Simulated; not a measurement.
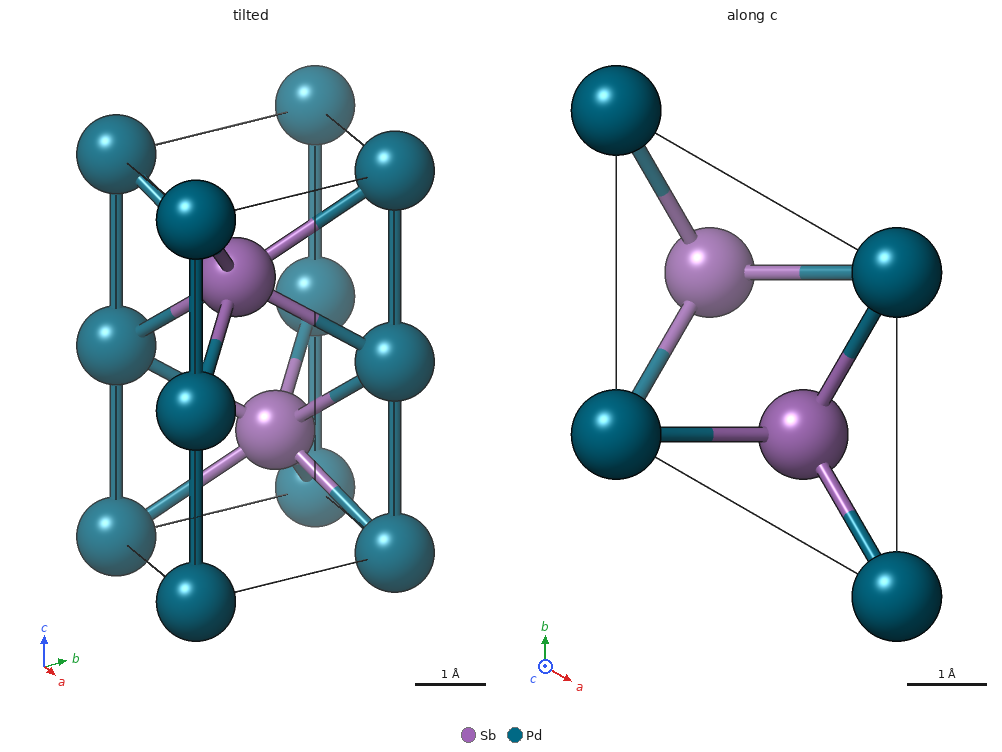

The figure gives a ball-and-stick picture of the atoms, viewed slightly off an axis and along the c axis. The outline marks the conventional unit cell.

The lattice constants are a = 4.15 Å, b = 4.15 Å, c = 5.68 Å, α = 90.00°, β = 90.00°, γ = 120.00°.

Q: Formula?

A: SbPd. The cell holds 2 Sb, 2 Pd, counting shared atoms by their share.

Q: Space group?

A: P6_3/mmc (No. 194), with Sb on 2c and Pd on 2a.

Q: Which textbook structure type do you recognise?

A: Nickel arsenide (NiAs) type.

Q: How many neighbours does Sb have, and of what kind?

A: Six Pd at about 2.8 Å.

Q: Does the bonding give isolated units, chains, sheets or a framework?

A: The bonds build a three-dimensional framework.

It derives from a structure as deposited in the Crystallography Open Database. Earlier steps of the study may have refined or changed the cell and positions. It was run through an electronic-structure code as a DFT input.

Cost: the PBE single point with spin-orbit coupling behind this (4 atoms in its input) took 4.9 min of wall time on one thread of Arm Neoverse V1. The host was shared, so the time is rough. The program was a development build.
